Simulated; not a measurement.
# MnAs (P6_3/mmc): further runs

The runs below take MnAs through relaxation of cell and atoms, with PBEsol+U.

All numbers are computed with an electronic-structure code; they aren't measurements. Logs are shortened: lines on timing, memory, paths and dates and some standing lists are left out, and cuts for length are marked.

**1. Starting point**

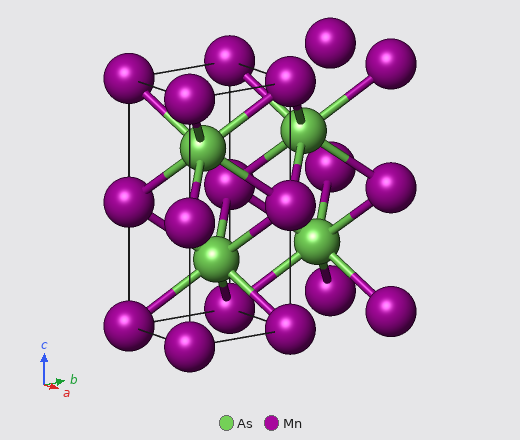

The structure, seen slightly off an axis (arsenic green, manganese purple).

**2. Relaxation of cell and atoms, PBEsol+U, collinear spin, ferromagnetic start**

The input, input.yaml:

```yaml
crystal:
  lattice:
    - [3.71, 0.0, 0.0]
    - [-1.855, 3.212954248, 0.0]
    - [0.0, 0.0, 5.691]
  atoms:
    - { symbol: As, position: [0.6666666667, 0.3333333333, 0.75] }
    - { symbol: As, position: [0.3333333333, 0.6666666667, 0.25] }
    - { symbol: Mn, position: [0.0, 0.0, 0.5], spin: 4.0 }
    - { symbol: Mn, position: [0.0, 0.0, 0.0], spin: 4.0 }
hamiltonian:
  xc: pbesol
  pseudopotentials: { kind: paw }
  hubbard: { sites: [{ species: Mn, l: d, u_eff: 6.0 }] }
magnetization:
  spin_polarized: true
kpoints:
  mp_grid: { grid: [8, 8, 5] }
scf:
  occupations: { method: fermi_dirac, width: 0.05 }
output:
  forces: true
  stress: true
  eigenvalues: true
  write_density: true
  write_potential: true
  elf: true
  volumetric_format: npy
relax:
  f_tol: 0.01
  max_steps: 40
  cell: { stress_tol: 0.05 }
```

Potentials or basis: built-in PAW.

Started as:

```console
$ dft run input.yaml --threads 2 --pin off --max-ram 5632MiB --backend cpu --events-out ev --progress --plain --runs-dir out
```

What it wrote:

```text
Warning: RAYON_NUM_THREADS=2 ignored (pool sized by the plan → 2); use --threads N
As: projections on atomic orbitals take those of the free atom [Ar] 3d10 4s2 4p3, of charge +0.00 (hamiltonian.pseudopotentials.projection_atoms); the dataset's partial waves leave at most 1.7e-6 of an orbital's norm unspanned inside its sphere
Mn: projections on atomic orbitals take those of the free atom [Ne] 3s2 3p6 3d5 4s2, of charge +0.00 (hamiltonian.pseudopotentials.projection_atoms); the dataset's partial waves leave at most 9.0e-7 of an orbital's norm unspanned inside its sphere
Engine: dft, aarch64-unknown-linux-gnu
Pseudopotentials: kind: paw
Pseudopotential: As, paw, valence charge 15, recommended cutoff 420 eV (normal), As.paw
Pseudopotential: Mn, paw, valence charge 15, recommended cutoff 420 eV (normal), Mn.paw
Functional definition: PBEsol
  exchange = pbesol_x
  correlation = pbesol_c
Crystal: 4 atoms, lattice volume = 67.837 Å³
Basis set: ecut = 420 eV, 1339 PW (Γ), exchange–correlation on 50×50×80 points (8 copies of the dense FFT grid, shifted against one another)
Bands: 41, of which v1, the nominal top of the filled ones, is band 30 counted from 1 (29 counted from 0)
Symmetry: 24 space group operations
Space group: P63/mmc (ITA 194), of the structure as read, at distance tolerance 4.1e-5 Å
Magnetic group: BNS 194.263 (UNI 1493), of the structure as read, at distance tolerance 4.1e-5 Å
k-points: 30 of 320
Non-local potential: As, projectors of the file, l = 0: 2, l = 1: 2, l = 2: 3, l = 3: 1
Non-local potential: Mn, projectors of the file, l = 0: 3, l = 1: 2, l = 2: 3, l = 3: 1
PAW form: soft (Blöchl's): semilocal exchange-correlation on the pseudo side does not see the compensation charge
PAW frozen core: As, regenerated for the run's functional, and the local potential with it (the file was generated under x = pbe(κ = 0.804, μ = 0.2195149727645171), c = pbe(β = 0.06672455060314922))
PAW frozen core: Mn, regenerated for the run's functional, and the local potential with it (the file was generated under x = pbe(κ = 0.804, μ = 0.2195149727645171), c = pbe(β = 0.06672455060314922))
PAW one-centre angular grid: As, 590 points (default); XC on 64 Gauss nodes
PAW one-centre angular grid: Mn, 590 points (default); XC on 64 Gauss nodes
Initial density: superposition of atomic densities (chi_scale 0.1, normalization cell)
Starting moments: Σ|m| = 8 μB on 2 of 4 sites
Initial wavefunctions: pseudopotential atomic-orbital guess
Functional: x = pbesol(κ = 0.804, μ = 0.12345679012345678), c = pbesol(β = 0.046)
iter 1 solved again at ethr=5.36e-4 eV; its pass at ethr=3.10e-3 eV (dr2=3.21e-1 eV) is discarded
SCF iter   1: F=—  HF=-17358.731720 eV  |F-HF|=—  |Δ(HF+E_count)|=         —  Δρ=4.13e-2 (↑3.78e-2 ↓4.13e-2)  dr2=3.23e-1  dr2_m=8.92e-1  M=8.097 μB ∫|m|=9.270 μB  β_m=1.00  ethr=5.36e-4  ⟨swp⟩=1.3  Hψ=11270  notcnv=0
preconditioner: auto → Kerker (q_TF=auto, 2.673 Å⁻¹)  [metal: Δε(μ)=0.024 eV  Ē_g=10.102 eV  σ=0.050 eV  W_gap=0.12  n_scr=22 (ndim 8)  ℏωp=22.1 eV  f_vac=0.000  D(μ)=1.46/eV (n_scr^D=8)]
spin=Collinear: Kerker preconditioning applied to the charge; magnetization (m = ρ↑ − ρ↓) channel mixes plain (no charge-response kernel on spin).
SCF iter   2: F=—  HF=-17358.990016 eV  |F-HF|=—  |Δ(HF+E_count)|=   2.58e-1  Δρ=1.12e-2 (↑8.92e-3 ↓1.12e-2)  dr2=2.15e-1  dr2_m=7.44e-3  M=8.058 μB ∫|m|=9.495 μB  β_m=1.00  ethr=5.36e-4  ⟨swp⟩=2.0  Hψ=3553  notcnv=0
[... 5 lines left out ...]
spin-set hold released at iteration 6 (site moments contracting): the magnetisation degrees of freedom join the quasi-Newton model from the next iteration; the mixer history was flushed
[... 7 lines left out ...]
[... 163 lines left out ...]
[... 3 lines left out ...]
SCF iter  12: F=—  HF=-17359.711224 eV  |F-HF|=—  |Δ(HF+E_count)|=   7.20e-7  Δρ=1.93e-5 (↑1.93e-5 ↓1.83e-5)  dr2=8.60e-7  dr2_m=1.40e-7  M=8.096 μB ∫|m|=10.132 μB  β_m=0.88  ethr=5.50e-9  ⟨swp⟩=2.0  Hψ=3071  notcnv=0  defer=44
SCF iter  13: F=—  HF=-17359.711224 eV  |F-HF|=—  |Δ(HF+E_count)|=   2.64e-8  Δρ=8.03e-6 (↑8.03e-6 ↓5.35e-6)  dr2=1.40e-7  dr2_m=2.93e-9  M=8.096 μB ∫|m|=10.132 μB  β_m=0.94  ethr=1.43e-9  ⟨swp⟩=2.1  Hψ=3262  notcnv=0  defer=44
SCF iter  14: F=-17359.711224 eV  HF=-17359.711224 eV  |F-HF|=3.81e-8  |Δ(HF+E_count)|=   5.20e-9  Δρ=3.96e-6 (↑3.96e-6 ↓2.47e-6)  dr2=3.03e-8  dr2_m=7.67e-10  M=8.096 μB ∫|m|=10.132 μB  ethr=1.67e-10  ⟨swp⟩=3.0  Hψ=5524  notcnv=0
SCF 1 converged in 14 iterations: F = -17359.711224 eV  dr2 = 3.03e-8
a single-point calculation of the run's input, under the relaxation's own `scf.mixing.negative_modes` where the relaxation goes by `scf.lower_state_search: light` itself or types `scf.max_iter`, was made at the relaxed geometry, from the atoms, in 14 SCF iterations in all. It converged +0.0 meV from the relaxation's final energy, with moments (-0.37, -0.37, 4.36, 4.36 Bohr magnetons, atom by atom), which does not count as lower, and the relaxation's result stands. No further magnetic order was relaxed to its end, and one can end lower (see `relax.adjacent_minimum`).
SCF converged after 5 iterations
Magnetization: 8.0956 μB (34.0478 up, 25.9522 down)
Absolute magnetization: 10.1234 μB (∫|ρ↑−ρ↓|, with the PAW one-centre terms)
Spin contamination: 1.0217 ħ² per cell (⟨S²⟩ above its minimum at these occupations)
Per-site moments (μB) at R_I (Å): [(-0.37190010536115653, 1.1121457113762223), (-0.37190010536115736, 1.112145711376222), (4.360549842955668, 1.112145711376222), (4.360549842955665, 1.112145711376222)]
Free energy (F): -17359.711224 eV
Harris-Foulkes:  -17359.711224 eV  (|F-HF|=2.55e-11)
Internal energy: -17359.701836 eV  (E = F + TS)
E sigma→0 (E₀):  -17359.706530 eV
Entropy (-TS):   -0.009388 eV (-2.347 meV/atom)
Fermi energy:    11.021641 eV
--- Per-component energies (eV) ---
  E_band       = -1076.065897
  E_kinetic    = 800.645574
  E_local      = -7652.295092  (includes V_loc(G=0)·N_el)
  E_nonlocal   = -832.868891
  E_hartree    = 3611.108489
  E_xc         = -377.314707
  E_vxc        = -440.874065  (∫ρ·V_xc dr)
  E_hubbard    = 2.426806  (on-site DFT+U / exact-exchange correction)
  E_vhub       = -26.859997  (the Hubbard potential's part of the band-sum identity)
  E_paw        = -6136.177224  (= ΣΔE_a)
  E_vpaw       = -146.030654  (= ΣTr[D̂ρ^β])
  E_aug_tail   = -0.000001  (compensation charges beyond the density's cutoff)
  E_ewald      = -6777.498949
  E_core_change = 2.272158  (= ΣΔE_core)
  E_smearing   = -0.009388  (= −TS)
  E_closure    = -0.000000  (closes the sum)
  Σ components = -17359.711224   (vs F -17359.711224, Δ=0.00e0)
--- Forces (eV/Å), atoms counted from 1 ---
  atom   1  As     0.00000000    -0.00000000    -0.00000000
  atom   2  As    -0.00000000     0.00000000     0.00000000
  atom   3  Mn    -0.00000000     0.00000000     0.00000000
  atom   4  Mn     0.00000000     0.00000000     0.00000000
  max |Σ_I F_I| component: 3.37e-29 eV/Å
--- Stress (GPa, compression-positive) ---
        0.015965      -0.000000      -0.000000
       -0.000000       0.015965       0.000000
       -0.000000       0.000000       0.004289
  P = ⅓ Tr σ = 0.0121 GPa (0.121 kbar)
--- Band table (eV; the first three rows and the last of 60) ---
[... 4 lines left out ...]
--- Relaxed structure (5 steps of the walk, 5 accepted, 2 SCFs on fresh bases) ---
  F+E_penalty+E_count = -17359.71122373 eV   max|allowed force component| = 4.626e-18 eV/Å   (the final SCF, on the basis selected at the relaxed cell)
  cell:  # Å, volume = 78.3353 Å³
    - [3.8543003471723654, 3.649926724462672e-36, 1.868762482924888e-33]
    - [-1.9271501735861827, 3.3379220144664496, 6.4686242797507124e-18]
    - [2.7770295316893335e-33, 1.1457661060298616e-17, 6.088857329677042]
  atoms:
    - { symbol: As, position: [0.6666666666666666, 0.33333333333333326, 0.7499999999999999] }
    - { symbol: As, position: [0.33333333333333326, 0.6666666666666666, 0.24999999999999994] }
    - { symbol: Mn, position: [-1.925929944387236e-34, 1.925929944387236e-34, 0.4999999999999999] }
    - { symbol: Mn, position: [-4.0569213406057643e-35, 2.2634594692932743e-35, 1.0608573160821063e-35] }
```

It took 54 s on 2 threads of Arm Neoverse V2, shared host; peak memory 0.51 GiB.

Results:

```
Free energy                : -17359.7112 eV
Relaxed volume             : 19.58 Å³/atom
Relaxed cell               : a = 3.854 Å, b = 3.854 Å, c = 6.089 Å, α = 90.00°, β = 90.00°, γ = 120.00°
Space group after relaxing : P6_3/mmc (No. 194)
Energy gained by relaxing  : 101.4 meV/atom
Ionic steps                : 8
Pressure after relaxing    : 0.0 GPa
Band gap on the k mesh     : none (metal or under the smearing width)
Net moment                 : 8.10 μB per cell
Absolute moment            : 10.12 μB per cell
Site moments               : As -0.37; Mn +4.36 μB
```

The path:
```csv
step,energy change (eV),largest force (eV/Å),volume (Å³)
1,0.0000,0.0000,67.84
2,-0.3844,0.0000,75.95
3,-0.4008,0.0000,77.77
4,-0.4015,0.0000,78.24
5,-0.4057,0.0000,78.24
6,-0.4058,0.0000,78.34
7,-0.4058,0.0000,78.34
8,-0.4058,0.0000,78.34
```

Final structure:
```yaml
crystal:
  lattice:
    - [3.85430, 0.00000, 0.00000]
    - [-1.92715, 3.33792, 0.00000]
    - [0.00000, 0.00000, 6.08886]
  atoms:
    - { symbol: As, position: [0.66667, 0.33333, 0.75000] }
    - { symbol: As, position: [0.33333, 0.66667, 0.25000] }
    - { symbol: Mn, position: [0.00000, 0.00000, 0.50000] }
    - { symbol: Mn, position: [0.00000, 0.00000, 0.00000] }
```

Levels at points of the mesh, in eV from the Fermi level:
Spin up:
| k point | band 31 | band 32 | band 33 | band 34 | band 35 | band 36 | band 37 | band 38 |
| --- | --- | --- | --- | --- | --- | --- | --- | --- |
| (0.00, 0.00, 0.00) | -3.97 | 0.62 | 0.62 | 1.23 | 1.75 | 1.75 | 3.19 | 3.33 |
| (0.00, -0.50, 0.00) | -3.70 | -3.44 | -2.92 | -1.68 | -0.51 | 1.92 | 3.93 | 4.01 |
Spin down:
| k point | band 24 | band 25 | band 26 | band 27 | band 28 | band 29 |
| --- | --- | --- | --- | --- | --- | --- |
| (0.00, 0.00, 0.00) | 0.36 | 0.36 | 0.83 | 1.77 | 2.44 | 2.44 |
| (0.00, -0.50, 0.00) | -2.16 | -1.78 | -1.37 | 1.28 | 2.58 | 2.87 |

Eigenvalues of the final occupation matrices:
```
  site  spin  trace               eigenvalues
site 1     1   4.92  0.97 0.97 0.99 1.00 1.00
site 1     2   0.37  0.02 0.02 0.04 0.14 0.14
site 2     1   4.92  0.97 0.97 0.99 1.00 1.00
site 2     2   0.37  0.02 0.02 0.04 0.14 0.14
```

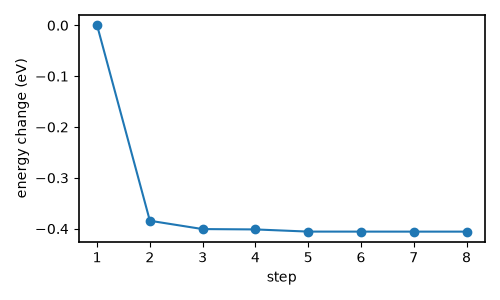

Energy along the run.

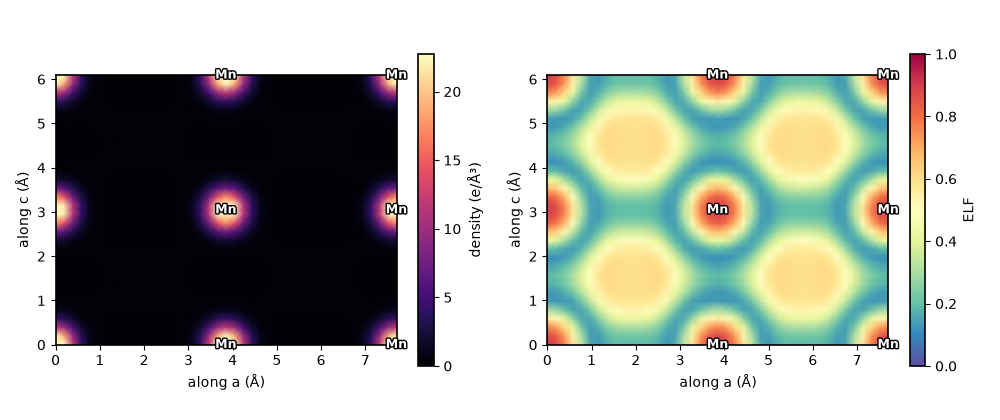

Density (left) and ELF (right) in the ac plane at y = 0.000 (fractional), which holds Mn. Only atoms in the plane are labelled; the density scale stops at 22.74 e/Å³. Both are smooth pseudo-fields of the valence electrons: close to the nuclei they are not physical.

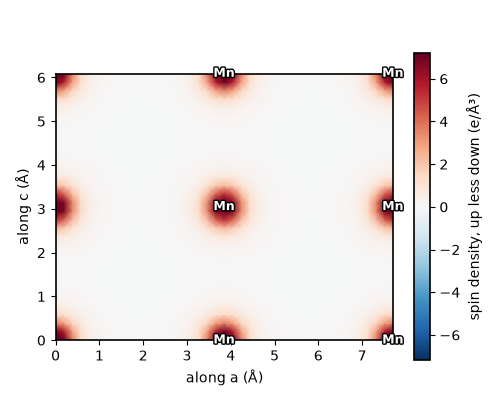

Spin density in the ac plane at y = 0.000 (fractional), which holds Mn.

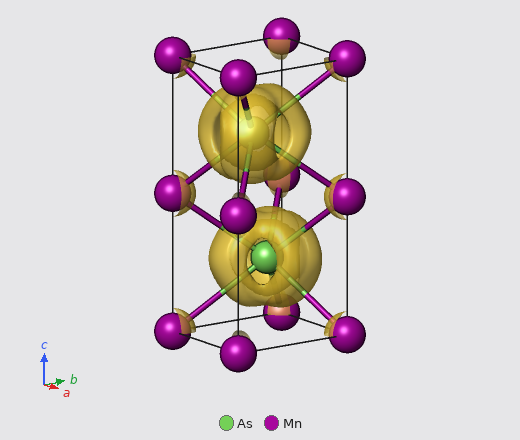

Surface of ELF = 0.65, just under the lower of the main maxima, in one cell; it is cut at the cell's faces.

Maxima of ELF: 0.71 beside As, off the lines to its neighbours, 1.1 Å from As.

Caveat: the magnetic or orbital state may not be the lowest; the volume moved by over 15 % within the run, which can make the end points rough; the plane-wave basis is chosen anew once the cell has moved, so the energies of steps on either side of that aren't comparable; the volume moved by +15 % from the deposited cell, more than functionals usually miss; only a ferromagnetic start was run, and an antiferromagnetic order may lie lower in energy.

**3. Relaxation of cell and atoms, PBEsol+U, collinear spin, ferromagnetic start**

Changes to input.yaml since step 2:

```diff
@@ -13,3 +13,3 @@
   pseudopotentials: { kind: paw }
-  hubbard: { sites: [{ species: Mn, l: d, u_eff: 6.0 }] }
+  hubbard: { sites: [{ species: Mn, l: d, u_eff: 8.0 }] }
 magnetization:
@@ -24,6 +24,2 @@
   eigenvalues: true
-  write_density: true
-  write_potential: true
-  elf: true
-  volumetric_format: npy
 relax:
```

Potentials or basis: built-in PAW.

Started as:

```console
$ dft run input.yaml --threads 2 --pin off --max-ram 5632MiB --backend cpu --events-out ev --progress --plain --runs-dir out
```

Run time: 59 s. Hardware: 2 threads of Arm Neoverse V2, shared host; peak memory 0.52 GiB.

Results (log left out):

- Free energy: -17359.0171 eV
- Relaxed volume: 20.40 Å³/atom
- Relaxed cell: a = 3.898 Å, b = 3.898 Å, c = 6.200 Å, α = 90.00°, β = 90.00°, γ = 120.00°
- Space group after relaxing: P6_3/mmc (No. 194)
- Energy gained by relaxing: 164.6 meV/atom
- Ionic steps: 9
- Pressure after relaxing: 0.0 GPa
- Band gap on the k mesh: none (metal or under the smearing width)
- Net moment: 8.18 μB per cell
- Absolute moment: 10.55 μB per cell
- Site moments: As -0.43; Mn +4.50 μB

The path:
```
step  energy change (eV)  largest force (eV/Å)  volume (Å³)
   1              0.0000                0.0000        67.84
   2             -0.5807                0.0000        76.58
   3             -0.6464                0.0000        80.22
   4             -0.6506                0.0000        81.46
   5             -0.6506                0.0000        81.42
   6             -0.6582                0.0000        81.42
   7             -0.6584                0.0000        81.59
   8             -0.6584                0.0000        81.59
   9             -0.6584                0.0000        81.59
```

Final structure:
```cif
data_structure
_symmetry_space_group_name_H-M 'P 1'
_symmetry_Int_Tables_number 1
_cell_length_a 3.8983
_cell_length_b 3.8983
_cell_length_c 6.1998
_cell_angle_alpha 90.000
_cell_angle_beta 90.000
_cell_angle_gamma 120.000
_cell_volume 81.59
loop_
_atom_site_label
_atom_site_type_symbol
_atom_site_fract_x
_atom_site_fract_y
_atom_site_fract_z
_atom_site_occupancy
As1 As 0.66667 0.33333 0.75000 1
As2 As 0.33333 0.66667 0.25000 1
Mn1 Mn 0.00000 0.00000 0.50000 1
Mn2 Mn 0.00000 0.00000 0.00000 1
```

Levels at points of the mesh, in eV from the Fermi level:
Spin up:
| k point | band 32 | band 33 | band 34 | band 35 | band 36 | band 37 |
| --- | --- | --- | --- | --- | --- | --- |
| (0.00, 0.00, 0.00) | 0.70 | 0.70 | 1.22 | 1.64 | 1.64 | 2.82 |
| (0.00, -0.50, 0.00) | -3.52 | -2.73 | -1.51 | -0.66 | 1.77 | 3.84 |
Spin down:
```csv
k point,band 24,band 25,band 26,band 27,band 28,band 29
"(0.00, 0.00, 0.00)",0.37,0.37,0.76,2.64,3.43,3.43
"(0.00, -0.50, 0.00)",-1.88,-1.67,-0.96,2.02,3.12,3.86
```

Eigenvalues of the final occupation matrices:
```tsv
site	spin	trace	eigenvalues
site 1	1	4.95	0.98 0.98 1.00 1.00 1.00
site 1	2	0.26	0.02 0.02 0.03 0.10 0.10
site 2	1	4.95	0.98 0.98 1.00 1.00 1.00
site 2	2	0.26	0.02 0.02 0.03 0.10 0.10
```

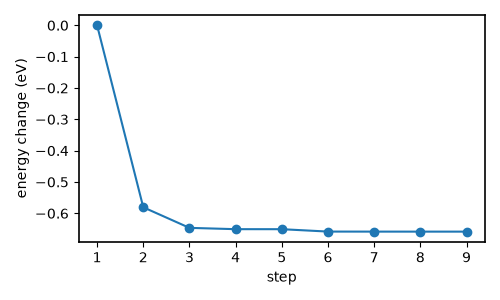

Energy along the run.

Caveat: the magnetic or orbital state may not be the lowest; the volume moved by over 15 % within the run, which can make the end points rough; the plane-wave basis is chosen anew once the cell has moved, so the energies of steps on either side of that aren't comparable; the volume moved by +20 % from the deposited cell, more than functionals usually miss; only a ferromagnetic start was run, and an antiferromagnetic order may lie lower in energy. The state reached can hang on the start; a lower one may exist.
